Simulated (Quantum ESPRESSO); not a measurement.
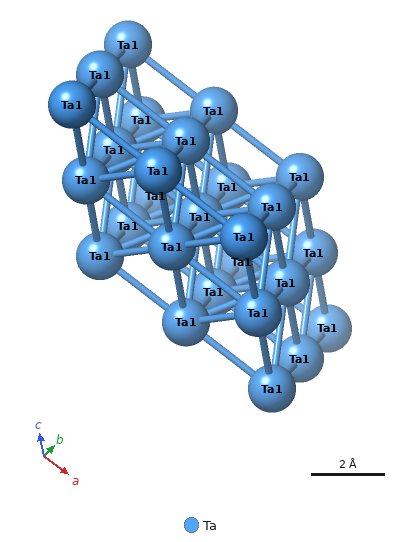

Figure 1. The input geometry (ball-and-stick view of the reduced cell, repeated 2 × 2 × 2, seen slightly off an axis; atoms are numbered from 1 in the order of the input). An atom can appear more than once, as a periodic image. Near neighbours in the periodic cell (some may lie outside the picture): Ta has 12 Ta at 2.98 to 3.00 Å.

## Single-point calculation of Ta

Ta (1 atom in the cell), computed with Kohn-Sham DFT of a periodic cell, PBEsol, GBRV 1.5 PBEsol, no spin polarisation (Quantum ESPRESSO 7.5).

The structure derives from an entry of the Crystallography Open Database.

Output:
```
This program is part of the open-source Quantum ESPRESSO suite
     for quantum simulation of materials; please cite
         "P. Giannozzi et al., J. Phys.:Condens. Matter 21 395502 (2009);
         "P. Giannozzi et al., J. Phys.:Condens. Matter 29 465901 (2017);
         "P. Giannozzi et al., J. Chem. Phys. 152 154105 (2020);
          URL
     in publications or presentations arising from this work. More details at

     Message from routine setup:
     using ibrav=0 with symmetry is DISCOURAGED, use correct ibrav instead

     K-points division:     npool     =       2
     Subspace diagonalization in iterative solution of the eigenvalue problem:
     a serial algorithm will be used

     G-vector sticks info
     --------------------
     sticks:   dense  smooth     PW     G-vecs:    dense   smooth      PW
     Sum         987     499    163                20435     7303    1363

     Using Slab Decomposition

     bravais-lattice index     =            0
     lattice parameter (alat)  =       5.6672  a.u.
     unit-cell volume          =     128.0546 (a.u.)^3
     number of atoms/cell      =            1
     number of atomic types    =            1
     number of electrons       =        13.00
     number of Kohn-Sham states=           12
     kinetic-energy cutoff     =      56.0000  Ry
     charge density cutoff     =     448.0000  Ry
     scf convergence threshold =      2.0E-10
     mixing beta               =       0.5000
     number of iterations used =            8  plain     mixing
     Exchange-correlation= SLA  PW   PSX  PSC
                           (   1   4  10   8   0   0   0)

     celldm(1)=   5.667190  celldm(2)=   0.000000  celldm(3)=   0.000000
     celldm(4)=   0.000000  celldm(5)=   0.000000  celldm(6)=   0.000000

     crystal axes: (cart. coord. in units of alat)
               a(1) = (   0.000000   0.703580   0.710616 )
               a(2) = (   0.703580   0.000000   0.710616 )
               a(3) = (   0.703580   0.703580   0.000000 )

     reciprocal axes: (cart. coord. in units 2 pi/alat)
               b(1) = ( -0.710651  0.710651  0.703615 )
               b(2) = (  0.710651 -0.710651  0.703615 )
               b(3) = (  0.710651  0.710651 -0.703615 )

     PseudoPot. # 1 for Ta read from file:
     ta_pbesol_v1.uspp.F.UPF
     Pseudo is Ultrasoft + core correction, Zval = 13.0
     Generated by new atomic code, or converted to UPF format
     Using radial grid of  921 points,  7 beta functions with:
                l(1) =   0
                l(2) =   0
                l(3) =   1
                l(4) =   1
                l(5) =   2
                l(6) =   2
                l(7) =   3
     Q(r) pseudized with  6 coefficients,  rinner =    1.300   1.300   1.300
                                                       1.300   1.300   1.300
                                                       1.300

     atomic species   valence    mass     pseudopotential
     Ta               13.00   180.94790     Ta( 1.00)

     16 Sym. Ops., with inversion, found

   Cartesian axes

     site n.     atom                  positions (alat units)
         1        Ta     tau(   1) = (   0.0000000   0.0000000   0.0000000  )

     number of k points=   126  Fermi-Dirac smearing, width (Ry)=  0.0037

     Number of k-points >= 100: set verbosity='high' to print them.

     Dense  grid:    20435 G-vectors     FFT dimensions: (  40,  40,  40)

     Smooth grid:     7303 G-vectors     FFT dimensions: (  27,  27,  27)

     Initial potential from superposition of free atoms

     starting charge      12.9990, renormalised to      13.0000

     negative rho (up, down):  9.354E-02 0.000E+00
     Starting wfcs are   13 randomized atomic wfcs

     Self-consistent Calculation

     iteration #  1     ecut=    56.00 Ry     beta= 0.50
     Davidson diagonalization with overlap
     ethr =  1.00E-02,  avg # of iterations =  4.0

     Threshold (ethr) on eigenvalues was too large:
     Diagonalizing with lowered threshold

     Davidson diagonalization with overlap
     ethr =  2.38E-04,  avg # of iterations =  1.5

     negative rho (up, down):  9.580E-02 0.000E+00

     total energy              =    -141.73058747 Ry
     estimated scf accuracy    <       0.03197909 Ry

     iteration #  2     ecut=    56.00 Ry     beta= 0.50
     Davidson diagonalization with overlap
     ethr =  2.46E-04,  avg # of iterations =  1.8

     negative rho (up, down):  9.765E-02 0.000E+00

     total energy              =    -141.73276348 Ry
     estimated scf accuracy    <       0.00252991 Ry

     iteration #  3     ecut=    56.00 Ry     beta= 0.50
     Davidson diagonalization with overlap
     ethr =  1.95E-05,  avg # of iterations =  2.4

     negative rho (up, down):  9.864E-02 0.000E+00

     total energy              =    -141.73297154 Ry
     estimated scf accuracy    <       0.00016265 Ry

     iteration #  4     ecut=    56.00 Ry     beta= 0.50
     Davidson diagonalization with overlap
     ethr =  1.25E-06,  avg # of iterations =  2.0

     negative rho (up, down):  9.861E-02 0.000E+00

     total energy              =    -141.73297843 Ry
     estimated scf accuracy    <       0.00000226 Ry

     iteration #  5     ecut=    56.00 Ry     beta= 0.50
     Davidson diagonalization with overlap
     ethr =  1.74E-08,  avg # of iterations =  2.0

     negative rho (up, down):  9.863E-02 0.000E+00

     total energy              =    -141.73297883 Ry
     estimated scf accuracy    <       0.00000007 Ry

     iteration #  6     ecut=    56.00 Ry     beta= 0.50
     Davidson diagonalization with overlap
     ethr =  5.02E-10,  avg # of iterations =  2.0

     negative rho (up, down):  9.863E-02 0.000E+00

     total energy              =    -141.73297884 Ry
     estimated scf accuracy    <          8.9E-10 Ry

     iteration #  7     ecut=    56.00 Ry     beta= 0.50
     Davidson diagonalization with overlap
     ethr =  6.86E-12,  avg # of iterations =  2.0

     negative rho (up, down):  9.863E-02 0.000E+00

     total energy              =    -141.73297884 Ry
     estimated scf accuracy    <          2.5E-10 Ry

     iteration #  8     ecut=    56.00 Ry     beta= 0.50
     Davidson diagonalization with overlap
     ethr =  1.89E-12,  avg # of iterations =  2.0

     negative rho (up, down):  9.863E-02 0.000E+00

     End of self-consistent calculation

     Number of k-points >= 100: set verbosity='high' to print the bands.

     the Fermi energy is    17.7592 ev

!    total energy              =    -141.73297884 Ry
     estimated scf accuracy    <          5.2E-12 Ry
     smearing contrib. (-TS)   =      -0.00086886 Ry
     internal energy E=F+TS    =    -141.73210998 Ry

     The total energy is F=E-TS. E is the sum of the following terms:
     one-electron contribution =     -17.66433460 Ry
     hartree contribution      =      14.72492461 Ry
     xc contribution           =     -41.95142423 Ry
     ewald contribution        =     -96.84127576 Ry

     convergence has been achieved in   8 iterations

     negative rho (up, down):  9.863E-02 0.000E+00

     Forces acting on atoms (cartesian axes, Ry/au):

     atom    1 type  1   force =     0.00000000    0.00000000    0.00000000

     Total force =     0.000000     Total SCF correction =     0.000000

     Computing stress (Cartesian axis) and pressure

     negative rho (up, down):  9.863E-02 0.000E+00
          total   stress  (Ry/bohr**3)                   (kbar)     P=      -75.39
  -0.00054415   0.00000000  -0.00000000          -80.05        0.00       -0.00
   0.00000000  -0.00054415  -0.00000000            0.00      -80.05       -0.00
  -0.00000000  -0.00000000  -0.00044922           -0.00       -0.00      -66.08

=------------------------------------------------------------------------------=
   JOB DONE.
=------------------------------------------------------------------------------=
```

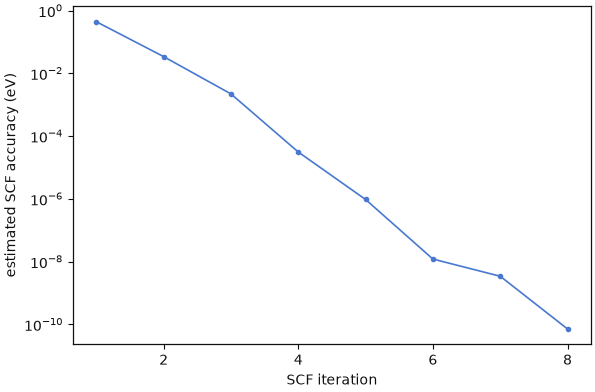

Figure 2. Convergence of the self-consistent field: estimated SCF accuracy against the iteration. The field takes 8 iterations in all.

This output came from the following input.

The input:
```
&CONTROL
  calculation = 'scf'
  prefix = 'pwscf'
  outdir = './tmp'
  pseudo_dir = './pseudo'
  tprnfor = .true.
  tstress = .true.
  disk_io = 'nowf'
/
&SYSTEM
  ibrav = 0
  A = 2.99894768
  nat = 1
  ntyp = 1
  ecutwfc = 56
  ecutrho = 448
  nbnd = 12
  occupations = 'smearing'
  smearing = 'fd'
  degauss = 0.00367493
/
&ELECTRONS
  conv_thr = 2d-10
  electron_maxstep = 120
  mixing_beta = 0.5
/
ATOMIC_SPECIES
Ta   180.9479 ta_pbesol_v1.uspp.F.UPF
CELL_PARAMETERS alat
   0.0000000000    0.7035801305    0.7106159318
   0.7035801305    0.0000000000    0.7106159318
   0.7035801305    0.7035801305    0.0000000000
ATOMIC_POSITIONS alat
Ta     0.0000000000    0.0000000000    0.0000000000
K_POINTS automatic
11 11 11 0 0 0
```

Command:
```bash
OMP_NUM_THREADS=1 mpirun -n 2 pw.x -nk 2 -in pw.in > pw.out
```

Results in brief:

| quantity | value |
| --- | --- |
| outcome | converged |
| space group (tolerance 0.01 Å) | I4/mmm (139) |
| electrons treated | 13 |
| free energy | −1928.3754 eV |
| Fermi energy | 17.759 eV |
| gap on the k-point mesh | none (metallic) |
| pressure | −7.54 GPa |
| largest force (length of the vector) | under 0.001 eV/Å |
| hardware | 2 threads of AMD EPYC (Zen 3), 32 GiB of memory available, shared host |
| wall time | 14 s (CPU time 27 s) |
| peak memory | 0.24 GiB |

Remarks:

Notes on the run: negative rho. Spin–orbit coupling is left out, which matters for Ta. The cell is under a tension of 7.5 GPa at this level, so it is not at its volume of zero pressure.
